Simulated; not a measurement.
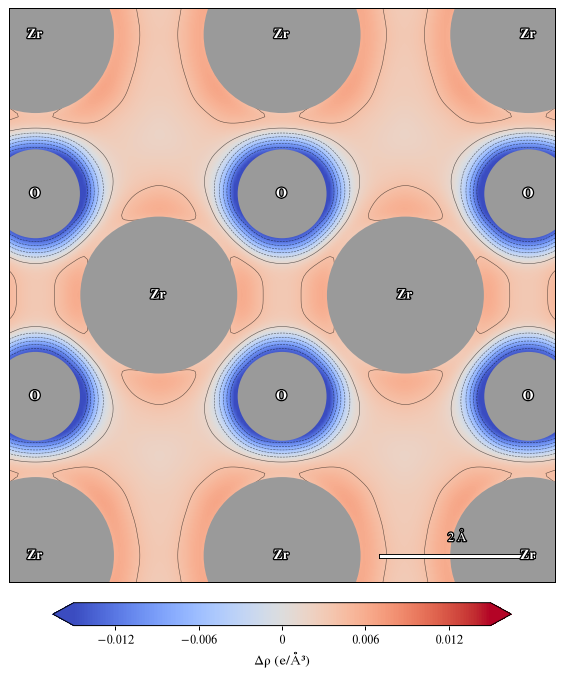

ZrO₂: difference of two self-consistent densities at the same geometry, ρ(LDA) − ρ(PBE), on the (110) plane of the conventional cell. Grey discs cover the cores, where the PAW densities can't be compared. Cores are masked to 1.0 Å (Zr) and 0.6 Å (O).

Space group P4_2/mnm. This isn't the usual form at ambient conditions. The cell comes from a database of computed structures, not from a measurement.

Both runs: unnamed code, scalar-relativistic, plane waves and PAW, same cutoff, k-points and PAW files (made with PBE).

How does the change of level move the electrons?

Answer. Against PBE, and outside the masked cores, the largest gain, 0.006 e/Å³, lies 1.1 Å from a zirconium nucleus and 1.6 Å from an oxygen one, and the largest loss lies at the edge of the masked core of O.
- Bader charges are Zr +2.62 and O −1.31 e with PBE and Zr +2.58 and O −1.29 e with LDA.
- At this volume the pressure is 3 GPa with PBE and −7 GPa with LDA.
- The gap on the mesh is 3.62 eV with PBE and 3.50 eV with LDA.

Run times: 37 s (LDA) and 40 s (base cell), on 2 threads of Arm Neoverse N1, with other jobs on the host.
